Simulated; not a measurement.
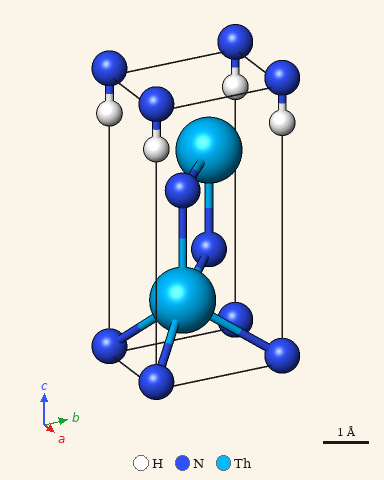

Shown here is a ball-and-stick view of the crystal, taken slightly off an axis. The conventional unit cell is outlined; an atom on or near a face, edge or corner is repeated at each equivalent position.

**Work out the formula from the picture.**

Th₂HN₃. The cell holds 2 Th, 1 H, 3 N, counting shared atoms by their share.

**Which Bravais lattice does it have?**

Primitive hexagonal lattice; the crystal system is trigonal.

**Which of the 230 space groups is it?**

P3m1 (No. 156).

The structure was taken from a structure listed in the Materials Project. It was relaxed with DFT PBE, scalar-relativistic, plane waves, PAW under a constraint or pressure on the cell, so some stress remains.

The PBE fixed-volume relaxation behind this (6 atoms in its input) took 7.9 s of wall time on 4 threads of Intel Xeon 6975P-C (Granite Rapids), with a peak memory of 0.46 GiB. The host was shared, so the time is rough. The program was a development build.
